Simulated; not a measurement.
Ti₃PbO₇

```cif
data_structure
_symmetry_space_group_name_H-M 'P 1'
_symmetry_Int_Tables_number 1
_cell_length_a 6.5912
_cell_length_b 3.7919
_cell_length_c 10.7173
_cell_angle_alpha 90.000
_cell_angle_beta 98.126
_cell_angle_gamma 90.000
_cell_volume 265.17
loop_
_atom_site_label
_atom_site_type_symbol
_atom_site_fract_x
_atom_site_fract_y
_atom_site_fract_z
_atom_site_occupancy
Ti1 Ti 0.55100 0.75000 0.89853 1
Ti2 Ti 0.44900 0.25000 0.10147 1
Ti3 Ti 0.69340 0.75000 0.56543 1
Ti4 Ti 0.30660 0.25000 0.43457 1
Ti5 Ti 0.25357 0.75000 0.65516 1
Ti6 Ti 0.74643 0.25000 0.34484 1
Pb1 Pb 0.00343 0.75000 0.15062 1
Pb2 Pb 0.99657 0.25000 0.84938 1
O1 O 0.47474 0.75000 0.07361 1
O2 O 0.52526 0.25000 0.92639 1
O3 O 0.74550 0.75000 0.38317 1
O4 O 0.25450 0.25000 0.61683 1
O5 O 0.35656 0.75000 0.47866 1
O6 O 0.64344 0.25000 0.52134 1
O7 O 0.83235 0.75000 0.94296 1
O8 O 0.16765 0.25000 0.05704 1
O9 O 0.95494 0.75000 0.63006 1
O10 O 0.04506 0.25000 0.36994 1
O11 O 0.56519 0.75000 0.71423 1
O12 O 0.43481 0.25000 0.28577 1
O13 O 0.25019 0.75000 0.82427 1
O14 O 0.74981 0.25000 0.17573 1
```

Space group P2₁/m; a cell that goes back to a database of computed crystals (as listed there, or changed since), not necessarily the ambient phase; computed without spin polarisation.

These are results of DFT PBEsol, scalar-relativistic, plane waves, PAW, not measurements.

In a PAW calculation such maps are meaningful between the atoms, not at the nuclei.

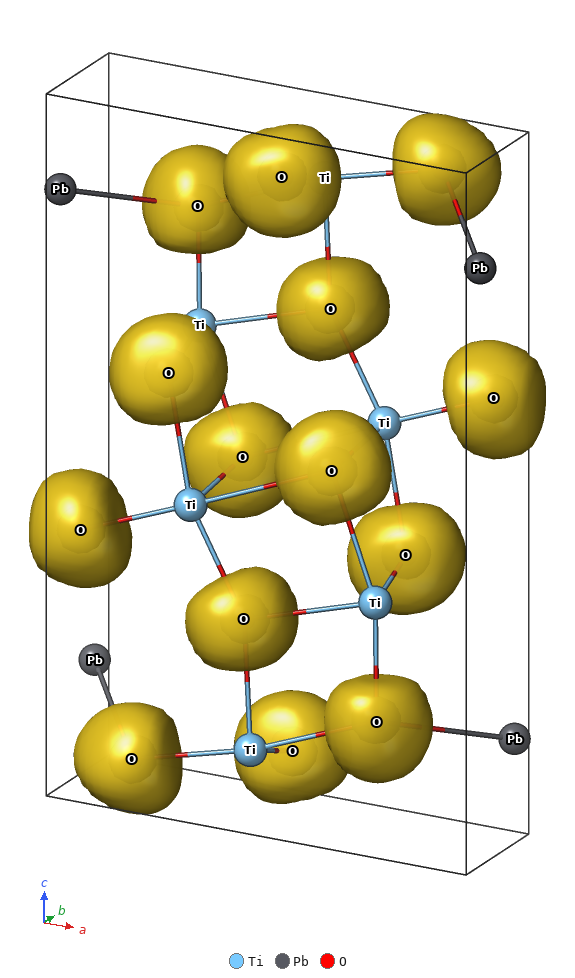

Figure 1. Isosurface of the ELF at 0.7 (yellow), seen slightly off an axis. Core shells and regions of very low density are left out. Sticks mark near contacts.

> What do the ELF domains correspond to?

At this value the surface marks out 14 regions wrapped around O (the valence shell of each), counted in one cell of 22 atoms. Regions shared between cells count once. Along the contacts the grid gives the following. Ti–O (1.76 Å): the ELF peaks at about 0.80 in the valence shell of O, 0.5 Å from its nucleus, and is about 0.30 at the midpoint (no shared electron pair shows on this line). Pb–O (2.35 Å): the ELF peaks at about 0.80 in the valence shell of O, 0.6 Å from its nucleus, and drops to about 0.15 between the two atoms.

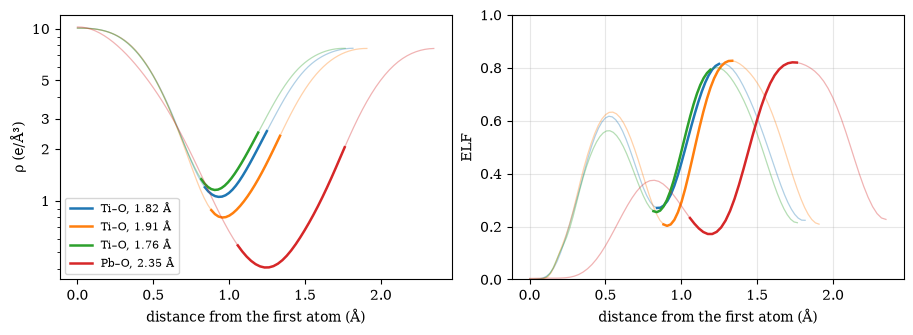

Figure 2. Valence charge density (pseudo) and ELF along straight lines between neighbouring atoms. Thin, pale parts lie inside the atomic spheres.

> Compare the contacts.

Ti–O (1.82 Å): ρ at the midpoint is about 1.1 e/Å³; the ELF peaks at about 0.80 in the valence shell of O, 0.5 Å from its nucleus, and is about 0.30 at the midpoint: no localised pair shows between them.
Ti–O (1.91 Å): the density is about 0.8 e/Å³ at the midpoint; the ELF peaks at about 0.85 in the valence shell of O, 0.6 Å from its nucleus, and is about 0.25 at the midpoint: no shared electron pair shows on this line.
Ti–O (1.76 Å): ρ at the midpoint is about 1.2 e/Å³; the ELF peaks at about 0.80 in the valence shell of O, 0.5 Å from its nucleus, and is about 0.30 at the midpoint; no localised pair shows between them.
Pb–O (2.35 Å): ρ at the midpoint is about 0.43 e/Å³; the ELF peaks at about 0.80 in the valence shell of O, 0.6 Å from its nucleus, and drops to about 0.15 between the two atoms.

> Does the calculation give a band gap?

It is gapped, with a Kohn–Sham gap of 2.0 eV on the k-point mesh, an upper bound to the gap of this method.

Run time: the PBEsol cell relaxation behind this (22 atoms in its input) took 2.9 min on 4 threads of Intel Xeon 6975P-C (Granite Rapids), with a peak memory of 1.8 GiB. Command: `dft run input.yaml --threads 4 --pin off --max-ram 10240MiB --backend cpu --events-out ev --progress --plain --runs-dir out`. The host was shared with other jobs. The program was a development build.
